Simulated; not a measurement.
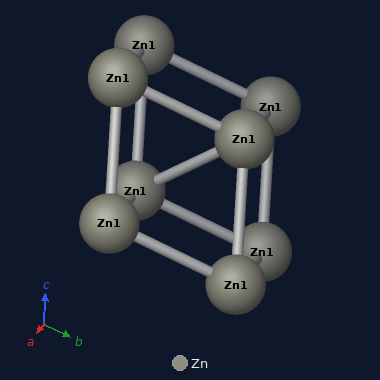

The system is Zn (Im-3m, No. 229; 1 atom in the cell); the picture shows the reference structure. 
- The energy is mapped over volume and the cell's shape.
- The first coordinate is: volume per atom; the second: length along [111] over the lengths across it, relative to the cubic cell.
- Nothing is relaxed (symmetry fixes all fractional coordinates).
- The scan uses a 7 × 9 grid. At 6 points there is no value (left out of the scan, as a rule where atoms come close).
- Points are written as (first, second).
- All energies are given in meV/atom relative to the lowest grid point.
- Method: DFT LDA, scalar-relativistic, plane waves, PAW. Settings: cutoff 520 eV, k-mesh 22×22×22, gaussian smearing 0.15 eV, no spin polarisation.

Its coordinates:

```
CELL_PARAMETERS angstrom
-1.50564 1.50564 1.50564
1.50564 -1.50564 1.50564
1.50564 1.50564 -1.50564
ATOMIC_POSITIONS crystal
Zn 0.00000 0.00000 0.00000
```

Range: volume per atom from 12.561 to 14.745 Å³; length along [111] over the lengths across it, relative to the cubic cell from 0.452 to 2.211.

What will the energy surface look like?

Answer. The lowest grid point is at (13.653 Å³, 1.000) [bcc]. The energy also falls towards the edge at (14.745 Å³, 2.211) (204 meV/atom above the lowest), where a further well may lie outside the range. The highest grid point, (14.745 Å³, 0.452), lies 7171 meV/atom above the lowest.

```tsv
second ↓, first →	12.561	12.925	13.289	13.653	14.017	14.381	14.745
2.211	441	377	324	282	249	223	204
1.813	443	379	326	284	250	225	206
1.487	281	231	193	163	141	127	118
1.219	88	59	39	27	22	22	27
1.000	32	14	4	0	2	9	20
0.820	187	148	119	99	85	78	76
0.672	1228	1107	1002	911	832	763	704
0.551	4022	3732	3470	3232	3016	2820	2641
0.452	–	–	–	–	–	–	7171
```

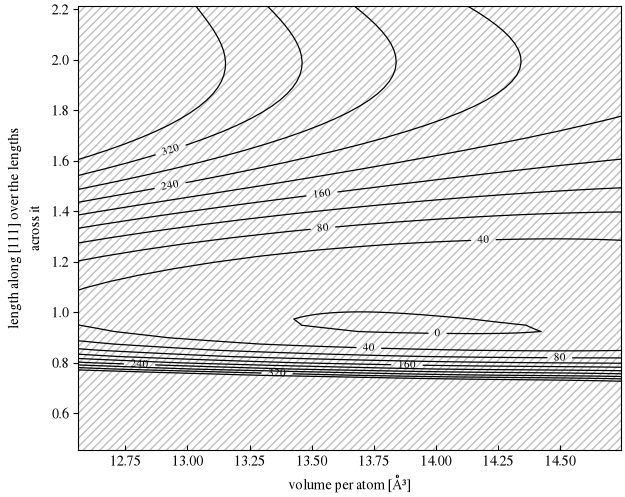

Drawn: contour lines labelled in meV/atom (none above 360), hatched blanks where no value was computed. Between grid points the surface is interpolated.

Time for the 57 points that were run: 19 min on 1 thread of Arm Neoverse N1, on a shared host.
